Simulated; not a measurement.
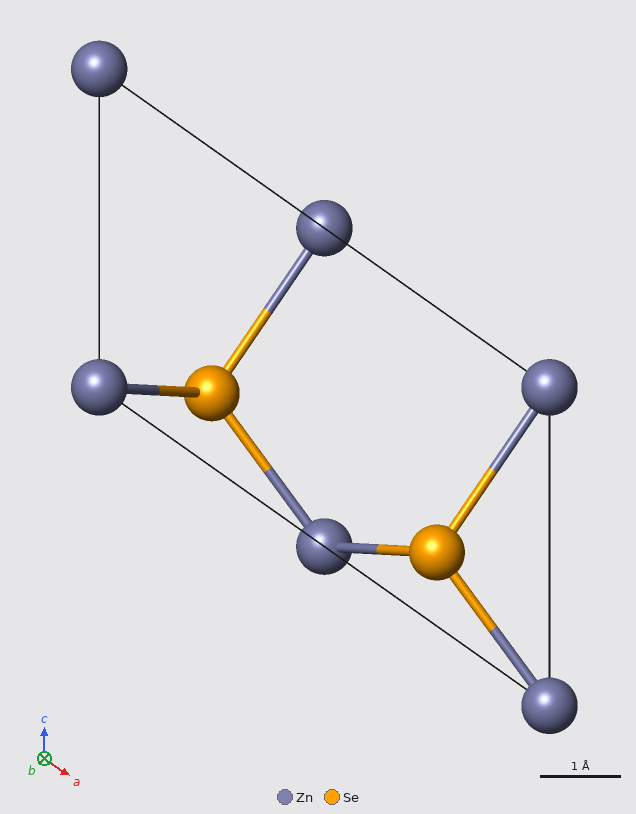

The crystal in a ball-and-stick representation, seen along the b axis. Lines trace the edges of the conventional unit cell.

Cell dimensions are a = 6.94 Å, b = 4.01 Å, c = 4.01 Å, α = 90.00°, β = 125.26°, γ = 90.00°.

The composition is ZnSe.

> Lattice type?

Base-centred monoclinic.

> What are the neighbours of Se?

Each Se has four Zn in a tetrahedral arrangement at about 2.4 to 2.5 Å.

> Describe the connectivity.

The bonds build a three-dimensional framework.

Its origin is a structure as deposited in the Crystallography Open Database. The cell was then strained or its atoms displaced on purpose. The program was used for an electronic-structure calculation on it.

Cost: the LDA single point behind this (2 atoms in its input) took 10 s (wall time) on one thread of Arm Neoverse V2, with a peak memory of 0.4 GiB. The host was shared with other jobs. The program was a development build.
